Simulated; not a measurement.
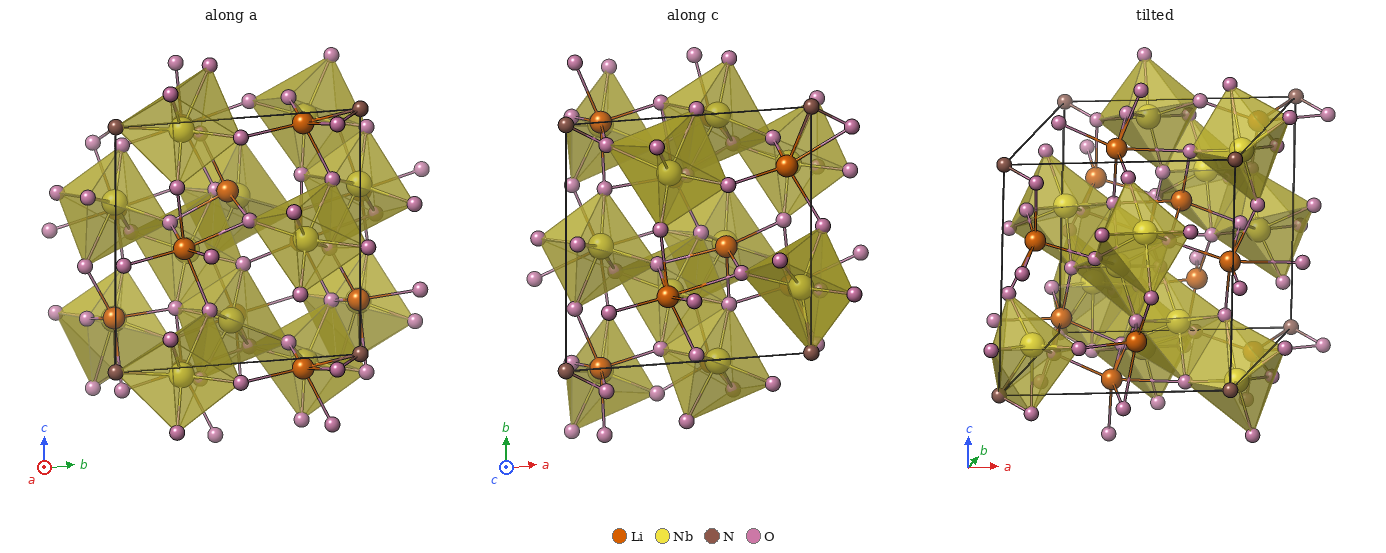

Polyhedral representation of a periodic structure, projected along the a axis, along the c axis and slightly off an axis. The simulation cell is outlined; an atom on or near a face, edge or corner is repeated at each equivalent position. A few atoms beyond the faces are included. Cell: a = 7.739 Å, b = 7.739 Å, c = 7.739 Å, α = 85.34°, β = 85.34°, γ = 85.34°.

The material is Li8Nb8NO23. Space group: P1, with no symmetry beyond the lattice. Content of the cell: 8 Li, 8 Nb, 1 N, 23 O (Z = 1).

The structure was taken from a structure listed in the Materials Project, repeated into a supercell with a point defect put in. The atoms were relaxed in a fixed cell with DFT PBE, scalar-relativistic, plane waves, PAW.

The PBE relaxation behind this (40 atoms in its input) needed 2.4 min of wall time on 4 threads of Intel Xeon 6975P-C (Granite Rapids), with a peak memory of 1.9 GiB. The host was shared, so the time is rough. The program was a development build.
